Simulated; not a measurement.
Structure data:

```yaml
crystal:
  lattice:
    - [3.03745, 0.00000, 0.00000]
    - [0.00000, 32.24275, 0.00000]
    - [0.00000, 0.00000, 4.63208]
  atoms:
    - { symbol: P, position: [0.00000, 0.47026, 0.59215] }
    - { symbol: P, position: [0.00000, 0.52974, 0.40785] }
    - { symbol: P, position: [0.50000, 0.52974, 0.09215] }
    - { symbol: P, position: [0.50000, 0.47026, 0.90785] }
```

### Give a crystallographic description of this input.

The element is phosphorus. The cell holds four atoms. P is coordinated by three P in a trigonal pyramidal arrangement at 2.10 to 2.11 Å. The contacts within bonding distance build P layers parallel to (010).

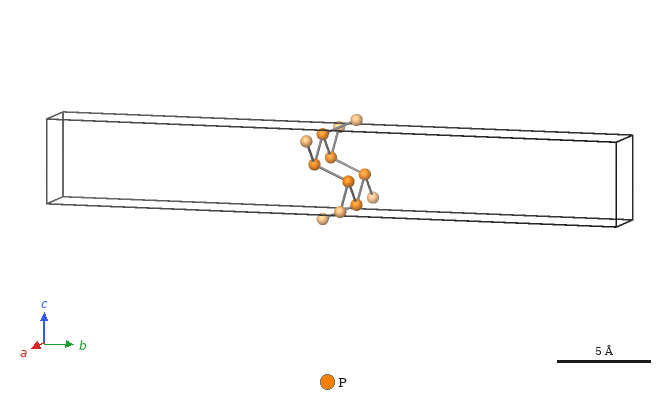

Ball-and-stick representation of a periodic structure, projected slightly off an axis. One simulation cell is outlined, and atoms on its boundary appear in each equivalent place. Neighbours across the faces are drawn wherever a bond reaches them, in fainter colours. Colours: phosphorus orange.

The initial geometry was a structure listed in the Materials Project. The cell was then strained or its atoms displaced on purpose. It went into a calculation with the program.

At this level of theory the run's own cell isn't at rest (forces up to 1.9 eV/Å), so its distances can differ from those at equilibrium, the more so the softer the solid.

The PBEsol single point behind this (4 atoms in its input) needed 15 s of wall time on one thread of Arm Neoverse V1, with a peak memory of 0.51 GiB. Launch command: `dft run input.yaml --threads 1 --pin off --max-ram 2560MiB --backend cpu --events-out ev --progress --plain --runs-dir out`. The host was shared, so the time is rough. The program was a development build.
